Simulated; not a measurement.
System: a slab cut from BN (slab content B₉N₉), space group Fmm2 (No. 42).

Structure:
```
CELL_PARAMETERS angstrom
0.00000 3.33948 2.16883
1.25384 0.00000 2.16883
1.25384 3.33948 0.00000
ATOMIC_POSITIONS crystal
B 0.00011 0.00011 0.99989
N 0.66659 0.66659 0.33341
```

Computed with an electronic-structure code: spacing and rumpling of the atomic planes of a slab cut from the relaxed bulk cell along the Miller plane (conventional indices), bottom to top, after all atoms relax, plane waves with PAW datasets, Γ-centred k mesh. Level: PBE with D3(BJ), no spin polarisation.

- space group in which the indices count: 42
- Miller index h: 0
- Miller index k: 2
- Miller index l: 1
- top plane: N
- bottom plane: B
- planes: 18
- surface cell: (1, 1)
- slab thickness as cut: 11.03 Å
- vacuum: 15 Å
- surface area: 13.73 Å²
- surface a: 2.508 Å
- surface b: 5.616 Å
- surface angle: 102.9 °
- slab atoms: 18
- wave cutoff: 420 eV
- k mesh: 11×5×1
- occupations: Gaussian
- smearing width: 0.05 eV
- boundary: dipole corrected

Describe the result: the spacing change of each pair of planes. The cases: 1–2; 2–3; 3–4; 4–5; 5–6; 6–7; 7–8; 8–9; 9–10; 10–11; 11–12; 12–13; 13–14; 14–15; 15–16; 16–17; 17–18.

The least value, −0.088 Å, is that of 17–18, and the largest, 0.030 Å, that of 14–15.

```
pair of planes  spacing change (Å)  spacing to next (Å)  content of the two planes
           1–2              -0.019                0.421                    B and N
           2–3               0.022                0.904                    N and B
           3–4              -0.002                0.438                    B and N
           4–5               0.017                0.900                    N and B
           5–6              -0.009                0.432                    B and N
           6–7               0.012                0.894                    N and B
           7–8              -0.014                0.426                    B and N
           8–9               0.008                0.890                    N and B
          9–10              -0.016                0.425                    B and N
         10–11               0.007                0.890                    N and B
         11–12              -0.016                0.425                    B and N
         12–13               0.008                0.890                    N and B
         13–14              -0.017                0.423                    B and N
         14–15               0.030                0.913                    N and B
         15–16              -0.020                0.421                    B and N
         16–17               0.014                0.896                    N and B
         17–18              -0.088                0.353                    B and N
```

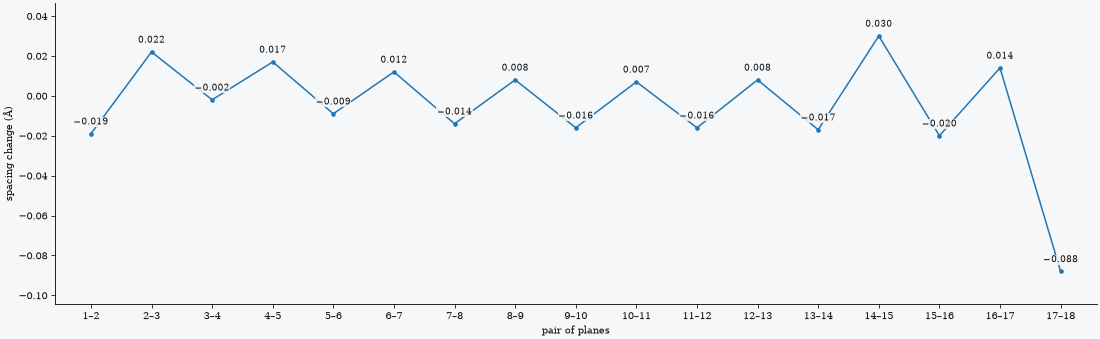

Caveats: gap smaller between mesh points; k mesh lowers the symmetry; no spin polarisation, a magnetic state may lie lower; polar or open-shell cut of an insulator, not reconstructed; xc potential rough in thin density.

Wall-clock times, where recorded: PBE+D3(BJ) cell relaxation (2 atoms), 13 s on 2 threads of Intel Xeon 6975P-C (Granite Rapids); PBE+D3(BJ) single point (18 atoms), 1.8 min on 2 threads of Intel Xeon at 2.5 GHz (Skylake/Cascade Lake); PBE+D3(BJ) relaxation (18 atoms), 8 min on 2 threads of Intel Xeon at 2.5 GHz (Skylake/Cascade Lake). Launch command: `dft run input.yaml --threads 2 --pin off --max-ram 5120MiB --backend cpu --events-out ev --progress --plain --runs-dir out`. This isn't a like-for-like benchmark. The hosts were shared, so the times are rough. The program was a development build.
